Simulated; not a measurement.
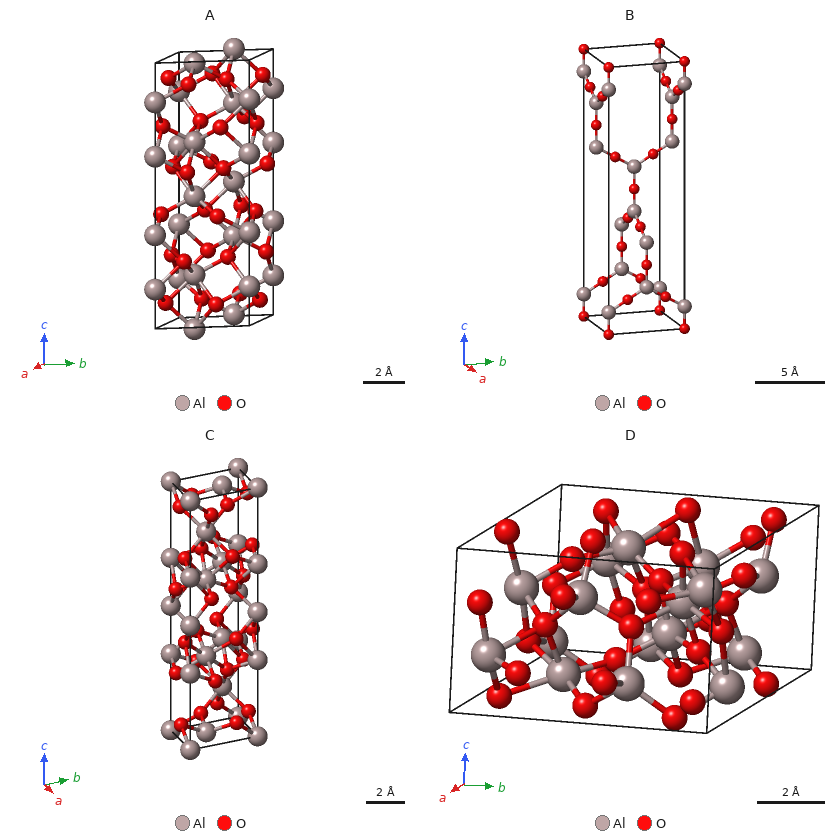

Four structures of Al2O3, each relaxed to rest (conventional cells in solid outline, small ones repeated, each panel with its own scale). Method: DFT PBE, scalar-relativistic, plane waves, PAW, without spin polarisation.

### Name the structure in each panel.

A: corundum, R-3c; B: 20 atoms a cell on a body-centred tetragonal lattice, I4_1/amd; C: 30 atoms a cell on a rhombohedral (trigonal R) lattice, R-3; D: 40 atoms a cell on a base-centred monoclinic lattice, Cc.

### Which of these is lowest in energy, and how far above it do the others lie?

A, then D (+47 meV/atom), C (+64 meV/atom) and B (+572 meV/atom), energies at zero smearing.

### Collect the results in a table.

| panel | structure | E − E(lowest) (meV/atom) | volume (Å³/atom) | gap (eV) |
| --- | --- | --- | --- | --- |
| A | R-3c | 0 | 8.8 | 5.85 |
| D | Cc | 47 | 9.5 | 4.60 |
| C | R-3 | 64 | 9.2 | 5.66 |
| B | I4_1/amd | 572 | 34.5 | 3.42 |

Some of these may be structure types tried for this composition rather than known phases, and the most stable form need not be among them. Gaps are taken on the k-mesh, the band path or extra points of each run.

Wall times: PBE single point (20 atoms), 15 s on 2 threads; PBE cell relaxation (3 runs, 10 atoms), 14 to 75 s each on one thread. They ran on various Arm Neoverse and Intel Xeon processors. Each time covers all that its run computed. The hosts were shared, and the program was a development build.
